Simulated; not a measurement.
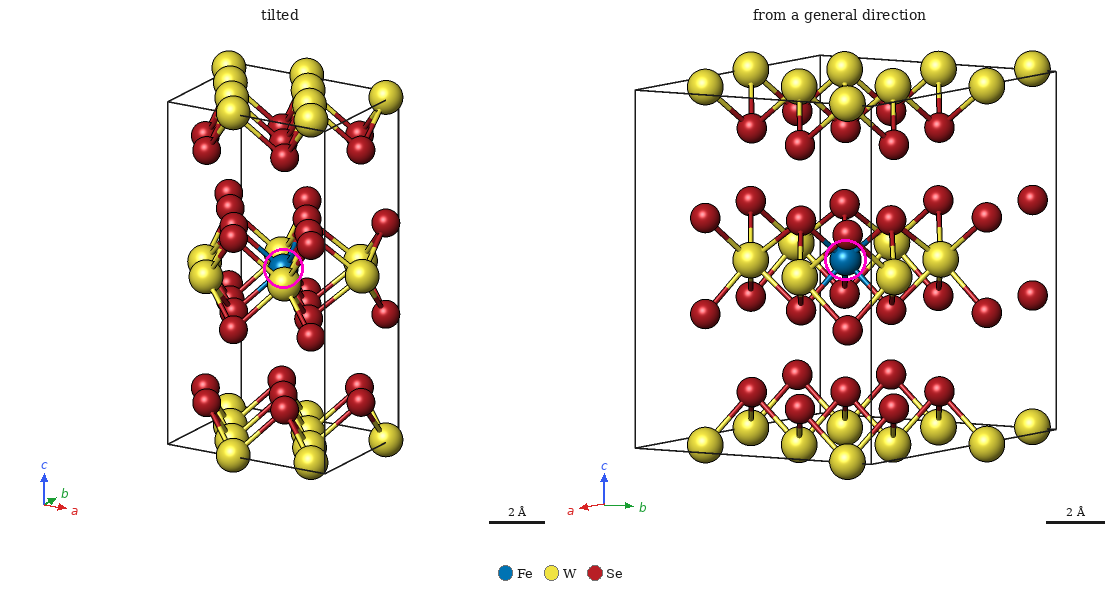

Drawn in the ball-and-stick manner and seen slightly off an axis and from a general direction. The edges of the supercell are marked. The host is WSe2, in a cell of 42 sites, and the cell carries a charge of +1. A ring marks the defect's site.

Which defect is modelled here, and what are its neighbours?

Iron on a tungsten site (a substitutional impurity). It is bonded to six Se in a trigonal prismatic arrangement at about 2.4 Å. Some metal-metal contacts may not be counted.

Calculation details: DFT PBE+D3(BJ), scalar-relativistic, plane waves, PAW; plane-wave cutoff 420 eV, k-point mesh 2×2×2, Gaussian smearing of 0.01 eV, collinear spins.

Is the defect magnetic?

Yes, a net moment of 1.0 μB per cell in this solution.

The atoms were relaxed in the host's cell with DFT PBE+D3(BJ), scalar-relativistic, plane waves, PAW.

The PBE+D3(BJ) relaxation behind this (42 atoms in its input) took 99 s on 4 threads of Intel Xeon 6975P-C (Granite Rapids), with a peak memory of 5.9 GiB. The machine was shared, so the time is rough. The program was a development build.
